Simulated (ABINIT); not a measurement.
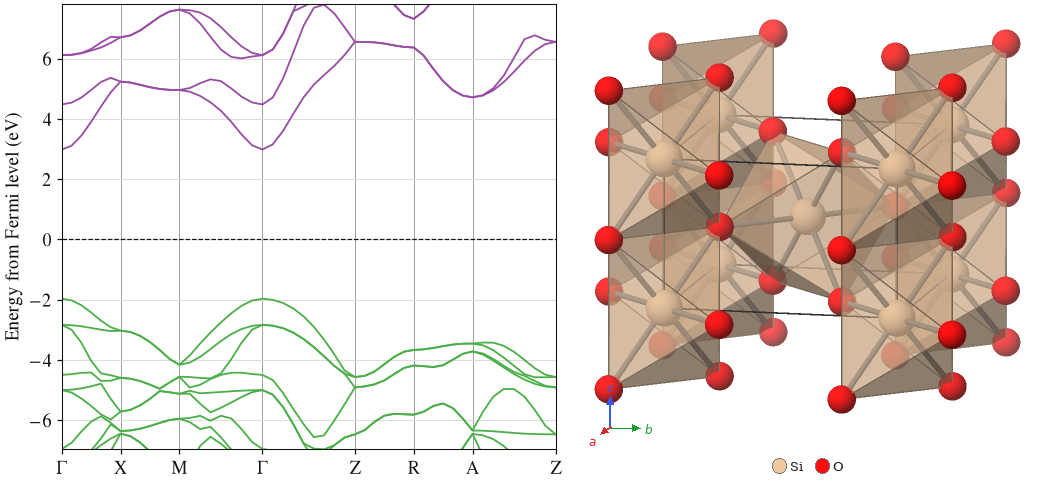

What does this figure show?

Band structure of rutile-type SiO₂, space group P4_2/mnm (No. 136), 6 atoms in the cell (a = 4.233 Å, c = 2.693 Å (tetragonal axes)), beside the structure. Method: PBEsol, JTH PAW PBE v2.0, no spin polarisation, no spin-orbit coupling, 6×6×10 k mesh, 626 eV cutoff, Fermi-Dirac smearing of 0.05 eV (ABINIT 10.8.3 (patched build)). Energies are counted from the Fermi level. The path runs straight from each named point to the next.

An insulator. The gap along this path is 4.95 eV and direct: both edges lie at Γ. The top valence level at Γ is a single band, not degenerate (spin aside). The top valence band spans 2.6 eV and the lowest conduction band 3.6 eV. The direct gaps are 9.12 eV at M, 4.95 eV at Γ and 8.27 eV at X.

The PAW data sets were made with another functional. LDA, GGA and most meta-GGA functionals understate gaps. The cell is at −9 GPa in this functional. The usual form of SiO2 is α-quartz.

The PBEsol band structure behind this (6 atoms in its input) needed 1.7 min (wall time) on one thread of Intel Xeon 6975P-C (Granite Rapids). Launch command: `abinit run.abi > log 2>&1`. The host was shared with other jobs.
